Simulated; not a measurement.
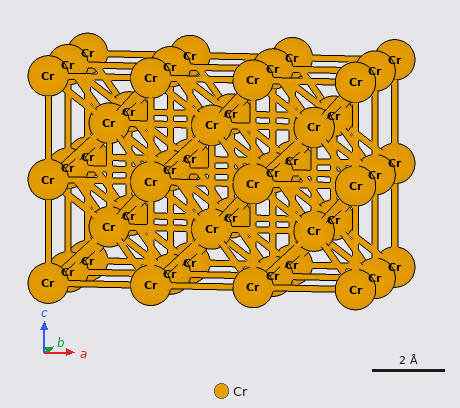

This is a symmetric starting cell of Cr (made from another compound by putting Cr in place of W). The picture is a ball-and-stick view of the conventional cell (2 times the calculation's cell), repeated 3 × 2 × 2 with one cell outlined, seen slightly off an axis. Lengths and directions refer to the drawn axes.

The calculation used DFT PBE, scalar-relativistic, plane waves, PAW. Settings: plane-wave cutoff 420 eV; k-point mesh 20 × 20 × 20; occupations gaussian; smearing width 0.1 eV; no spin polarisation.

Change: All lengths are scaled by +4.9 % (volume +15.4 %), the atoms keeping their fractional coordinates. No relaxation follows. The starting cell wasn't computed here and needn't be at equilibrium, so the pressure needn't be due to the change alone.

### What does the calculation give for the changed structure?

The pressure is −35.4 GPa (not all of it need come from the change, since the unchanged cell can be under pressure at this level too). All forces vanish by symmetry. Among the bonded contacts that change: Cr–Cr 2.922 → 3.066 Å, Cr–Cr 2.531 → 2.655 Å. The space group stays Im-3m (No. 229).

The changed structure in the same view:

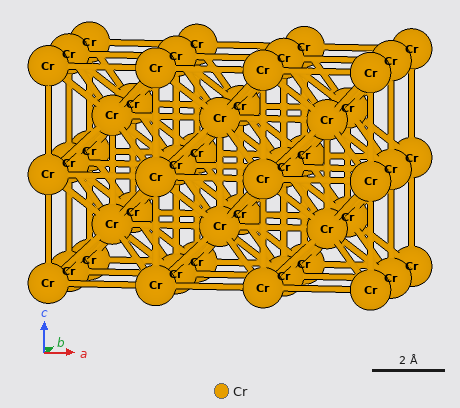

Run time: the PBE single point behind this took 2.2 s of wall time on one thread (processor not recorded). The program was a development build.
